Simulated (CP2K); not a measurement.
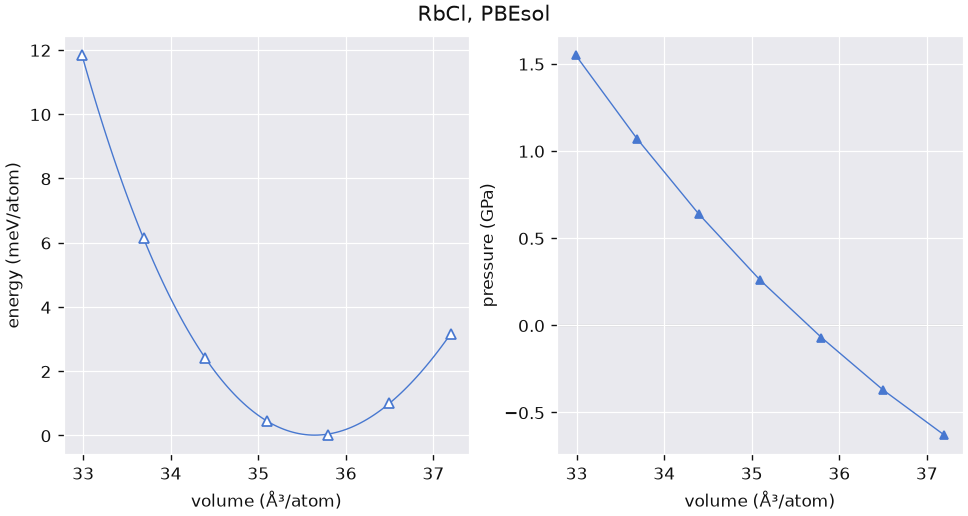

Computed with CP2K 2026.2: DFT in Gaussian orbitals with a plane-wave density, no spin polarisation; energies at scaled volumes of the given cell, shape and fractions fixed, counted from the fit's minimum, third-order Birch-Murnaghan fit. Level: PBEsol.

k mesh 7×7×7; occupations Fermi–Dirac; smearing width 0.05 eV; potentials GTH PBE with UZH TZVP basis; density cutoff 6123 eV; program settings ngrids 4, basis sets Rb TZVP-MOLOPT-PBE-GTH-q9, basis sets Cl TZVP-MOLOPT-PBE-GTH-q7, cutoff ry 450 Ry, rel cutoff ry 60 Ry.

Cell as given: a = 4.630 Å, b = 4.630 Å, c = 4.630 Å, α = 60.00°, β = 60.00°, γ = 60.00°; 2 atoms.

Caption: Energy and pressure against volume for RbCl, space group Fm-3m (No. 225).

A third-order Birch–Murnaghan fit gives V0 = 35.65 Å³/atom, B0 = 16.3 GPa and B′ = 5.2. The energy is 11.84 meV/atom at volume 32.99 Å³/atom and 3.17 meV/atom at 37.20 Å³/atom; the lowest computed point is at volume 35.80 Å³/atom (0.03 meV/atom), in a single well. The pressure falls from 1.55 GPa at volume 32.99 Å³/atom to −0.63 GPa at 37.20 Å³/atom, and changes sign near 35.65 Å³/atom.

Cost: the PBEsol equation of state behind this (2 atoms in its input) took 4.4 min of wall time on one thread of Arm Neoverse V1. The host was shared, so the time is rough.
